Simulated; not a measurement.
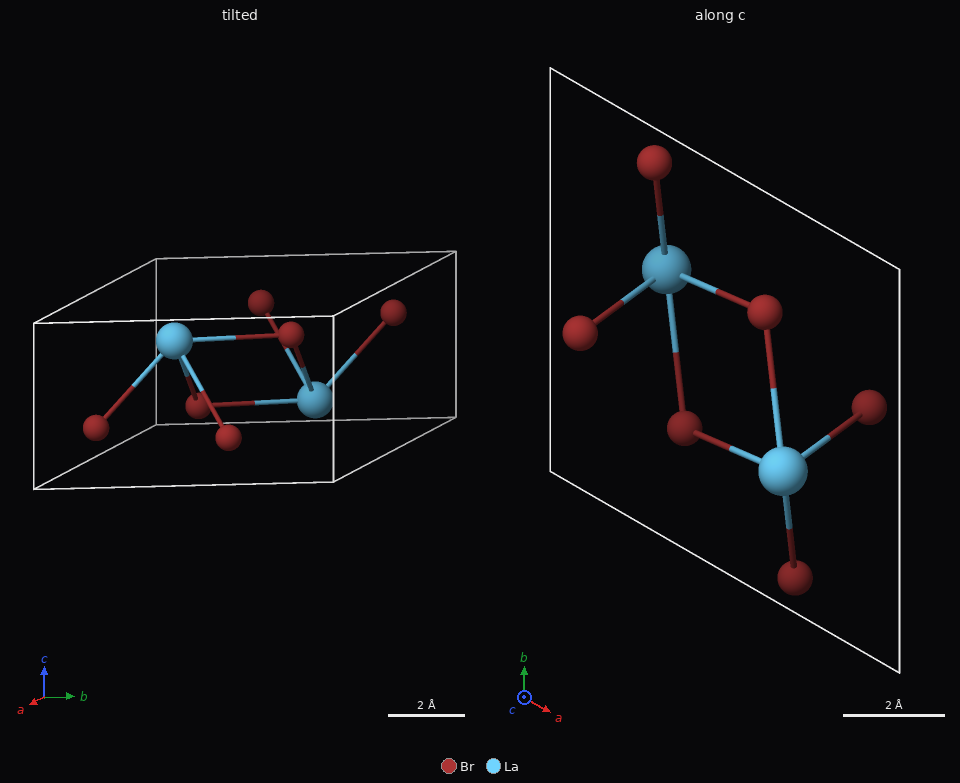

The image is a ball-and-stick drawing of a crystal, viewed slightly off an axis and along the c axis. The parallelepiped is the conventional unit cell. Cell: a = 8.00 Å, b = 8.00 Å, c = 4.53 Å, α = 90.00°, β = 90.00°, γ = 120.00°.

The geometry is that of a structure as deposited in the Crystallography Open Database, scaled to 101.4 % of the listed volume, without relaxation. An electronic-structure calculation with the program was run on it.

> Notes on the structure:

Chemical formula LaBr₃. The lattice is primitive hexagonal and the space group P6_3/m (No. 176). Content of the cell: 2 La, 6 Br (Z = 2). The coordination shell of Br holds three La in a trigonal pyramidal arrangement at about 3.1 to 3.2 Å. Each La has nine Br at about 3.1 to 3.2 Å. The bonds build a three-dimensional framework.

Computed with DFT, PAW plane waves, PBE. Settings: plane-wave cutoff 420 eV, k-grid 4×4×6, cold smearing of 0.27 eV, no spin polarisation.

> What is the band gap, if any?

An insulator at this level, with a gap of 3.02 eV on the k-mesh.

> State the Bader charges by element.

La +1.94 e; Br -0.65 e.

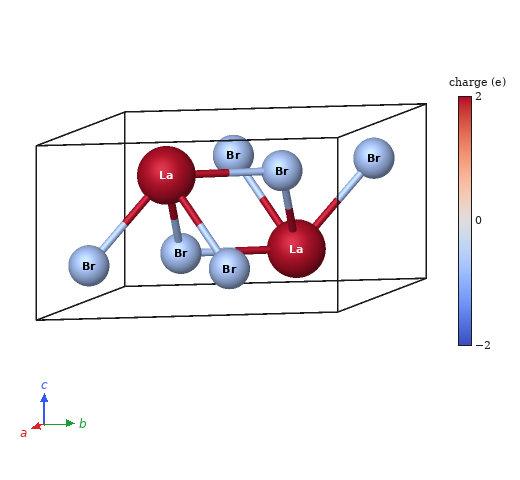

The atoms coloured by those charges. The run's cell of 8 atoms is drawn.

> Is this the optimised geometry for these settings?

No. The largest force is 0.03 eV/Å. The pressure is 0.6 GPa, so the cell would expand.

Run time: the run behind this (8 atoms in its input) took 65 s of wall time on one thread (processor not recorded). The program was a development build.
